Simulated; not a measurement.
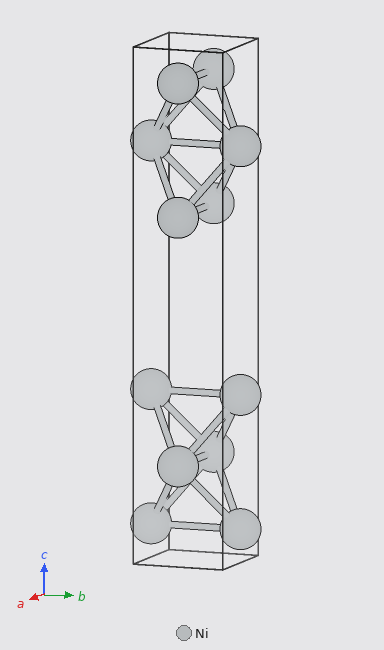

Drawn in the ball-and-stick manner and seen slightly off an axis. Atoms at the boundary of the conventional unit cell (the box) are drawn once for each face, edge or corner they touch. Cell: a = 2.49 Å, b = 2.49 Å, c = 13.56 Å, α = 90.00°, β = 90.00°, γ = 90.00°.

Its origin is a structure as deposited in the Crystallography Open Database. The crystal was then opened or pressed together across a cut. It was run through an electronic-structure code as a DFT input.

### Characterise what is shown.

The element is nickel. Symmetry: P4/nmm (No. 129), primitive tetragonal lattice. The cell holds six atoms. Ni takes three kinds of site: 2c with eight Ni at about 2.5 Å; 2c with twelve Ni in a cuboctahedral arrangement at about 2.5 Å; 2c with twelve Ni in a cuboctahedral arrangement at about 2.5 Å. The contacts within bonding distance build Ni layers parallel to (001).

Setup: DFT PBE, scalar-relativistic, plane waves, PAW; a kinetic-energy cutoff of 420 eV, k-points about 0.11 Å⁻¹ apart, Gaussian smearing of 0.15 eV, collinear spins.

### Which atoms carry magnetic moments in this run, and how do they order?

The state reached is ferromagnetic. Sizes: Ni 0.7 to 0.8 μB; net moment 4.0 μB in the run's cell of 6 atoms.

### What does the calculation say: metal or gapped?

No gap: in this calculation bands cross the Fermi level.

### Do the forces and the stress vanish for this geometry?

No. The largest force is 0.37 eV/Å, on Ni. The pressure is -3.5 GPa, so the cell would contract.

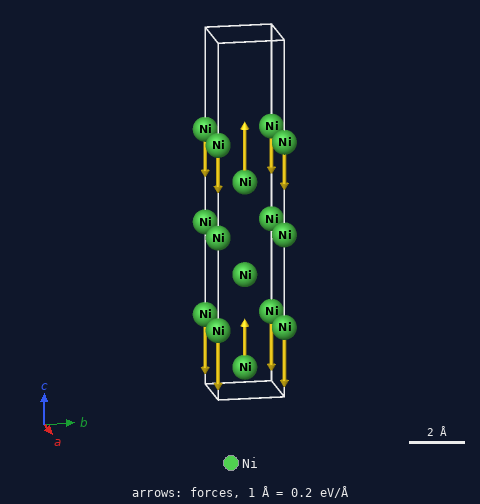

The forces as arrows. The run's cell of 6 atoms is drawn, so axes and origin can differ from the first picture.

Time and hardware: the PBE single point behind this (6 atoms in its input) needed 4.2 min on 2 threads of Intel Xeon Platinum 8375C (Ice Lake), with a peak memory of 2.2 GiB. The command was `dft run input.yaml --threads 2 --pin off --max-ram 5120MiB --backend cpu --events-out ev --progress --plain --runs-dir out`. The host was shared, and the program was a development build.
